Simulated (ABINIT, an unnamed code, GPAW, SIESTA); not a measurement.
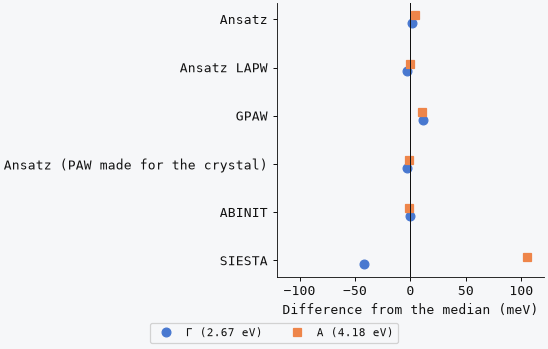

Lowest conduction level at each named k point, counted from the valence-band top at Γ, for wurtzite MgSe, space group P6_3mc, 4 atoms in the cell; a = 4.221 Å, c = 6.817 Å (hexagonal axes). Six runs by four programs used PBE (no spin polarisation, no spin-orbit coupling) on the same cell and 7×7×4 k mesh. The plot shows each result less the median of the plane-wave and all-electron runs, which the legend gives.

Q: What spread should one expect between these programs?

A: The plane-wave and all-electron programs (unnamed code, the unnamed code (PAW made for the crystal), unnamed-code LAPW, ABINIT and GPAW) agree within 14 meV at these points; their potentials differ as well, also in the shells treated as valence. SIESTA departs by up to +105 meV (at A).

| program | kind | valence electrons | Γ (eV) | A (eV) |
| --- | --- | --- | --- | --- |
| SIESTA | local basis | 52 | 2.623 | 4.286 |
| ABINIT | plane waves | 32 | 2.665 | 4.180 |
| unnamed code (PAW made for the crystal) | all-electron | – | 2.662 | 4.180 |
| GPAW | plane waves | 32 | 2.676 | 4.191 |
| unnamed-code LAPW | all-electron | – | 2.662 | 4.181 |
| unnamed code | plane waves | 52 | 2.666 | 4.185 |

Settings. PseudoDojo 0.4 standard (PBE files), Fermi-Dirac smearing of 0.05 eV (SIESTA). JTH PAW PBE v2.0, 517 eV cutoff, Fermi-Dirac smearing of 0.05 eV (ABINIT). PAW data sets made for the crystal, fixed occupations (unnamed code). GPAW PAW data sets (gpaw-data 1.2.1), 800 eV cutoff, Fermi-Dirac smearing of 0.05 eV (GPAW). all-electron LAPW, Fermi-Dirac smearing of 0.05 eV (unnamed code). Unnamed-code PAW, 420 eV cutoff, Fermi-Dirac smearing of 0.05 eV (unnamed code).

Spin-orbit coupling is left out, which matters for Se. LDA, GGA and most meta-GGA functionals understate gaps. The usual form of MgSe is rocksalt. SIESTA: the basis of atomic orbitals isn't converged, which shifts gaps and empty levels.

Cost: PBE single point in the unnamed code (4 atoms), 2.7 s on 2 threads; PBE phonon run in the unnamed code, 95 s on 2 threads. The hosts were shared, and the unnamed code was a development build.
